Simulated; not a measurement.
## Geometry relaxation, with input and output: SnO2 (part 1 of 2)

SnO2 (6 atoms in the cell), computed with DFT r2SCAN, scalar-relativistic, plane waves, PAW, no spin polarisation.

The structure derives from an entry of the Crystallography Open Database. It belongs to a series of runs on one base structure; here: volume × 1.03, shape and atoms relaxed. Figures and captions count atoms from 1; the log counts them from 0 in places.

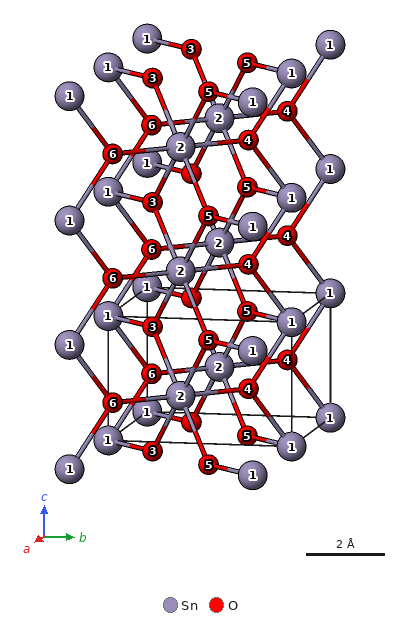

*The input geometry (ball-and-stick view of the cell of the calculation, repeated 2 × 1 × 3, seen slightly off an axis; atoms are numbered from 1 in the order of the input).*

Near neighbours in the crystal (not all of them lie inside the picture): Sn has 6 O at 2.08 to 2.09 Å; O has 3 Sn at 2.08 to 2.09 Å.

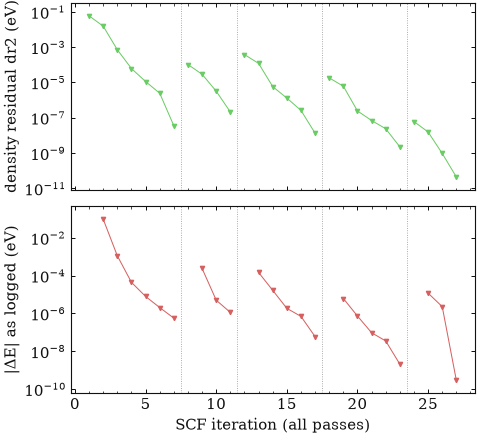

*Convergence of the self-consistent field: density residual dr2 and size of the energy change against the SCF iteration. The dotted lines part the SCF passes of the relaxation: geometry steps, rejected trials and re-solves on a re-selected basis.*

The 5 passes take 4 to 7 iterations each, 27 in all.

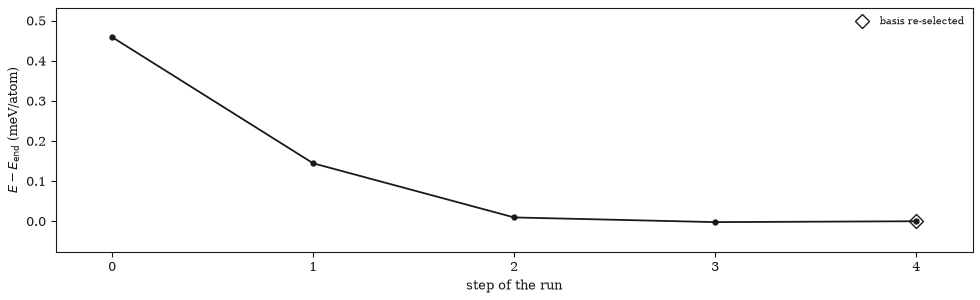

*Progress of the relaxation, step by step (the first geometry is step 0 here and step 1 in the log).*

The largest moves relative to the cell, 0.004 Å, are those of O3, O4, O5 and O6. Sn stays in place. Among the contacts that change: Sn1–O3 2.080 → 2.089 Å, Sn1–O4 2.086 → 2.080 Å. The space group stays P4_2/mnm (No. 136). Over 3 geometry steps the energy falls by 0.5 meV per atom. The largest force component goes from 0.071 to under 0.0001 eV/Å. The pressure goes from −5.96 to −5.55 GPa. A last SCF at the same geometry on a re-selected plane-wave basis shifts the energy by +0.0 meV per atom. (Atoms are counted from 1 in the order of the input.)

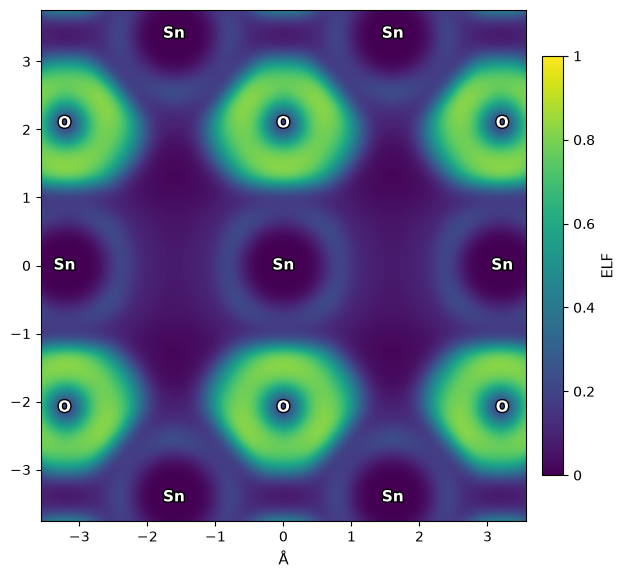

*Electron localisation function on the (11̄0) plane of the conventional cell.*

The plane passes through Sn and O nuclei. Sn–O (2.09 Å): the ELF is about 0.25 at the midpoint. The plotted fields are those of the smooth pseudo-waves, so they aren't physical inside the PAW spheres.

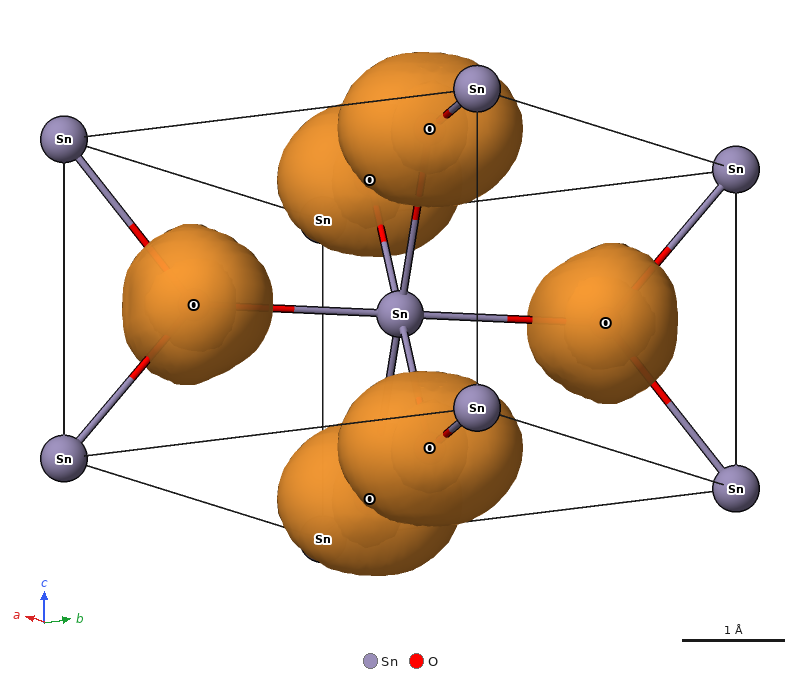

*Isosurface of the electron localisation function at 0.75 (orange), seen at an oblique angle. Only the valence region is drawn (cores and ρ < 0.01 e/Å³ removed). Sticks mark near contacts. The outline is the cell set on symmetry axes.*

Profiles from the grid: Sn–O (2.08 Å): the ELF is about 0.25 at the midpoint.

The input that produced these results follows, with the program's output.

### The input
```yaml
crystal:
  lattice:
    - [4.8070737564, 0.0, 0.0]
    - [0.0, 4.8070737564, 0.0]
    - [0.0, 0.0, 3.2325068067]
  atoms:
    - { symbol: Sn, position: [0.0, 0.0, 0.0] }
    - { symbol: Sn, position: [0.5, 0.5, 0.5] }
    - { symbol: O, position: [0.3059109373, 0.3059109373, 0.0] }
    - { symbol: O, position: [0.1940890627, 0.8059109373, 0.5] }
    - { symbol: O, position: [0.6940890627, 0.6940890627, 0.0] }
    - { symbol: O, position: [0.8059109373, 0.1940890627, 0.5] }
basis:
  ecutwfc: 500
kpoints:
  mp_grid: { grid: [6, 6, 8] }
hamiltonian:
  xc: r2scan
scf:
  occupations: { method: gaussian, width: 0.02 }
output:
  forces: true
  stress: true
  eigenvalues: true
  write_density: true
  write_potential: true
  elf: true
  volumetric_format: npy
relax:
  adjacent_minimum: "off"
  f_tol: 0.01
  max_steps: 30
  cell: { stress_tol: 0.1, fix: [volume] }
```

Launched with:
```bash
dft run input.yaml --threads 2 --pin off --max-ram 5120MiB --backend cpu --events-out ev --progress --plain --runs-dir out
```

### Output
```
Engine: dft, aarch64-unknown-linux-gnu
Pseudopotentials: kind: paw
Pseudopotential: Sn, paw, valence charge 14, recommended cutoff 500 eV (meta_gga), Sn.paw
Pseudopotential: O, paw, valence charge 6, recommended cutoff 500 eV (meta_gga), O.paw
Functional definition: r2SCAN
  parameter k0 = 0.174
  parameter k1 = 0.065
  parameter a1 = 4.9479
  exchange = r2scan_x(k0 = k0, k1 = k1, a1 = a1)
  correlation = r2scan_c
Crystal: 6 atoms, lattice volume = 74.697 Å³
Basis set: ecut = 500 eV, 1915 PW (Γ), exchange–correlation on 144×144×96 points (64 copies of the dense FFT grid, shifted against one another)
Bands: 32, of which v1, the nominal top of the filled ones, is band 26 counted from 1 (25 counted from 0)
Symmetry: 16 space group operations
Space group: P42/mnm (ITA 136), of the structure as read, at distance tolerance 4.2e-5 Å
k-points: 50 of 288
Non-local potential: Sn, projectors of the file, l = 0: 2, l = 1: 2, l = 2: 2, l = 3: 2
Non-local potential: O, projectors of the file, l = 0: 2, l = 1: 2, l = 2: 1
PAW form: soft (Blöchl's): semilocal exchange-correlation on the pseudo side does not see the compensation charge
PAW frozen core: Sn, regenerated for the run's functional (the file was generated under x = pbe(κ = 0.804, μ = 0.2195149727645171), c = pbe(β = 0.06672455060314922))
PAW frozen core: O, regenerated for the run's functional (the file was generated under x = pbe(κ = 0.804, μ = 0.2195149727645171), c = pbe(β = 0.06672455060314922))
PAW one-centre angular grid: Sn, 590 points (default); XC on 249 of its mesh's 2787 points in the sphere
PAW one-centre angular grid: O, 302 points (default); XC on 160 Gauss nodes
Initial density: superposition of atomic densities (neutral atoms: chi_scale 0, normalization atom), corrected by the library's trained network
Initial wavefunctions: pseudopotential atomic-orbital guess
Functional: x = r2scan, c = r2scan; τ floored in thin density (d = 2e-4 eV/Å³)
SCF iter   1: F=—  HF=-14352.292250 eV  |F-HF|=—  |Δ(HF+E_count)|=         —  Δρ=1.02e-2  dr2=5.84e-2  dr2_τ=2.47e-1  ethr=1.77e-3  ⟨swp⟩=6.3  Hψ=7047  notcnv=0
preconditioner: auto → Resta (q_TF=auto, 2.568 Å⁻¹)  ε∞=3.3  [insulator: Δε(μ)=1.479 eV  Ē_g=20.525 eV  σ=0.020 eV  W_gap=1.00  n_scr=18 (ndim 8)  ℏωp=31.0 eV  f_vac=0.033  D(μ)=0.00/eV (n_scr^D=0)  ε∞_Penn≈3.3]
SCF iter   2: F=—  HF=-14352.387324 eV  |F-HF|=—  |Δ(HF+E_count)|=   9.51e-2  Δρ=6.07e-3  dr2=1.51e-2  dr2_τ=1.06e-3  ethr=1.12e-4  ⟨swp⟩=2.7  Hψ=3068  notcnv=0  defer=91
SCF iter   3: F=—  HF=-14352.386225 eV  |F-HF|=—  |Δ(HF+E_count)|=   1.10e-3  Δρ=9.58e-4  dr2=6.98e-4  dr2_τ=1.31e-4  ethr=2.91e-5  ⟨swp⟩=2.0  Hψ=1718  notcnv=0  defer=91
SCF iter   4: F=—  HF=-14352.386269 eV  |F-HF|=—  |Δ(HF+E_count)|=   4.33e-5  Δρ=3.26e-4  dr2=6.02e-5  dr2_τ=5.69e-6  ethr=1.34e-6  ⟨swp⟩=2.2  Hψ=2277  notcnv=0  defer=91
SCF iter   5: F=—  HF=-14352.386277 eV  |F-HF|=—  |Δ(HF+E_count)|=   7.81e-6  Δρ=1.06e-4  dr2=1.11e-5  dr2_τ=5.79e-7  ethr=1.16e-7  ⟨swp⟩=2.1  Hψ=2254  notcnv=0  defer=91
SCF iter   6: F=—  HF=-14352.386275 eV  |F-HF|=—  |Δ(HF+E_count)|=   2.01e-6  Δρ=5.35e-5  dr2=2.41e-6  dr2_τ=7.06e-8  ethr=2.13e-8  ⟨swp⟩=2.8  Hψ=2689  notcnv=0  defer=91
SCF iter   7: F=-14352.386274 eV  HF=-14352.386274 eV  |F-HF|=1.31e-8  |Δ(HF+E_count)|=   5.55e-7  Δρ=6.70e-6  dr2=3.46e-8  dr2_τ=1.84e-9  ethr=1.92e-10  ⟨swp⟩=12.9  Hψ=12427  notcnv=0
SCF 1 converged in 7 iterations: F = -14352.386274 eV  dr2 = 3.46e-8
  greatest PAW one-centre occupation: 0.995 electrons in one spin orbital (limit 2), on the Sn atom at site 1 (counted from 0), in its partial waves of l = 2
relax step   1: F+E_penalty+E_count = -14352.38627394 eV  Δ(F+E_penalty+E_count) = +0.000e0 eV  max|allowed force component| = 7.104e-2 eV/Å  Δτ_max = 0.0000 Å  P = -5.964 GPa  Ω = 74.697 Å³  fix = [volume]  reactions: volume -5.964 GPa  (7 SCF iters, dr2 threshold 1.00e-7 eV, accepted)
Basis set: ecut = 500 eV, 1931 PW (Γ), exchange–correlation on 144×144×96 points (64 copies of the dense FFT grid, shifted against one another)
Initial density: handed on by an earlier stage of this run
Initial wavefunctions: those handed on with the density
iter 1 solved again at ethr=1.46e-7 eV; its pass at ethr=3.10e-3 eV (dr2=7.57e-5 eV) is discarded
SCF iter   1: F=—  HF=-14352.387918 eV  |F-HF|=—  |Δ(HF+E_count)|=         —  Δρ=5.26e-4  dr2=1.02e-4  dr2_τ=4.92e-4  ethr=1.46e-7  ⟨swp⟩=3.0  Hψ=8947  notcnv=0
preconditioner: auto → Resta (q_TF=auto, 2.568 Å⁻¹)  ε∞=3.3  [insulator: Δε(μ)=1.441 eV  Ē_g=20.515 eV  σ=0.020 eV  W_gap=1.00  n_scr=18 (ndim 8)  ℏωp=31.0 eV  f_vac=0.034  D(μ)=0.00/eV (n_scr^D=0)  ε∞_Penn≈3.3]
SCF iter   2: F=—  HF=-14352.388155 eV  |F-HF|=—  |Δ(HF+E_count)|=   2.36e-4  Δρ=2.66e-4  dr2=2.86e-5  dr2_τ=2.42e-6  ethr=1.46e-7  ⟨swp⟩=2.4  Hψ=3006  notcnv=0
SCF iter   3: F=—  HF=-14352.388160 eV  |F-HF|=—  |Δ(HF+E_count)|=   4.95e-6  Δρ=8.27e-5  dr2=3.14e-6  dr2_τ=5.76e-7  ethr=5.50e-8  ⟨swp⟩=2.4  Hψ=2875  notcnv=0
SCF iter   4: F=-14352.388161 eV  HF=-14352.388161 eV  |F-HF|=2.01e-7  |Δ(HF+E_count)|=   1.11e-6  Δρ=2.79e-5  dr2=2.09e-7  dr2_τ=2.45e-8  ethr=1.15e-9  ⟨swp⟩=11.0  Hψ=12615  notcnv=0
SCF 2 converged in 4 iterations: F = -14352.388161 eV  dr2 = 2.09e-7
  greatest PAW one-centre occupation: 0.995 electrons in one spin orbital (limit 2), on the Sn atom at site 0 (counted from 0), in its partial waves of l = 2
relax step   2: F+E_penalty+E_count = -14352.38816094 eV  Δ(F+E_penalty+E_count) = -1.887e-3 eV  max|allowed force component| = 6.341e-2 eV/Å  Δτ_max = 0.0001 Å  P = -5.754 GPa  Ω = 74.697 Å³  fix = [volume]  reactions: volume -5.754 GPa  (4 SCF iters, dr2 threshold 6.00e-7 eV, accepted)
iter 1 solved again at ethr=6.51e-7 eV; its pass at ethr=3.10e-3 eV (dr2=3.38e-4 eV) is discarded
SCF iter   1: F=—  HF=-14352.388840 eV  |F-HF|=—  |Δ(HF+E_count)|=         —  Δρ=9.83e-4  dr2=3.72e-4  dr2_τ=5.70e-3  ethr=6.51e-7  ⟨swp⟩=2.3  Hψ=8028  notcnv=0
preconditioner: auto → Resta (q_TF=auto, 2.568 Å⁻¹)  ε∞=3.3  [insulator: Δε(μ)=1.464 eV  Ē_g=20.520 eV  σ=0.020 eV  W_gap=1.00  n_scr=18 (ndim 8)  ℏωp=31.0 eV  f_vac=0.035  D(μ)=0.00/eV (n_scr^D=0)  ε∞_Penn≈3.3]
SCF iter   2: F=—  HF=-14352.388985 eV  |F-HF|=—  |Δ(HF+E_count)|=   1.45e-4  Δρ=5.14e-4  dr2=1.18e-4  dr2_τ=9.52e-6  ethr=6.51e-7  ⟨swp⟩=2.0  Hψ=2695  notcnv=0
SCF iter   3: F=—  HF=-14352.388968 eV  |F-HF|=—  |Δ(HF+E_count)|=   1.64e-5  Δρ=1.31e-4  dr2=5.72e-6  dr2_τ=1.31e-6  ethr=2.26e-7  ⟨swp⟩=2.0  Hψ=2205  notcnv=0
SCF iter   4: F=—  HF=-14352.388970 eV  |F-HF|=—  |Δ(HF+E_count)|=   1.83e-6  Δρ=6.45e-5  dr2=1.28e-6  dr2_τ=1.26e-7  ethr=1.10e-8  ⟨swp⟩=2.3  Hψ=2305  notcnv=0
SCF iter   5: F=—  HF=-14352.388971 eV  |F-HF|=—  |Δ(HF+E_count)|=   6.86e-7  Δρ=2.16e-5  dr2=2.57e-7  dr2_τ=4.70e-8  ethr=2.45e-9  ⟨swp⟩=2.0  Hψ=2312  notcnv=0
SCF iter   6: F=-14352.388971 eV  HF=-14352.388971 eV  |F-HF|=7.28e-10  |Δ(HF+E_count)|=   5.83e-8  Δρ=7.14e-6  dr2=1.31e-8  dr2_τ=1.36e-9  ethr=4.83e-10  ⟨swp⟩=9.3  Hψ=10011  notcnv=0
SCF 3 converged in 6 iterations: F = -14352.388971 eV  dr2 = 1.31e-8
  greatest PAW one-centre occupation: 0.996 electrons in one spin orbital (limit 2), on the Sn atom at site 1 (counted from 0), in its partial waves of l = 2
relax step   3: F+E_penalty+E_count = -14352.38897093 eV  Δ(F+E_penalty+E_count) = -8.100e-4 eV  max|allowed force component| = 1.896e-2 eV/Å  Δτ_max = 0.0055 Å  P = -5.512 GPa  Ω = 74.697 Å³  energy of the carried Pulay correction = -5.789e-18 eV  fix = [volume]  reactions: volume -5.512 GPa  (6 SCF iters, dr2 threshold 2.51e-7 eV, accepted)
iter 1 solved again at ethr=3.17e-8 eV; its pass at ethr=3.10e-3 eV (dr2=1.65e-5 eV) is discarded
```

A run of the r2SCAN fixed-volume relaxation behind this (6 atoms in its input) took 43 s of wall time on 2 threads of Arm Neoverse V1, with a peak memory of 0.56 GiB. The host was shared, so the time is rough. The program was a development build.
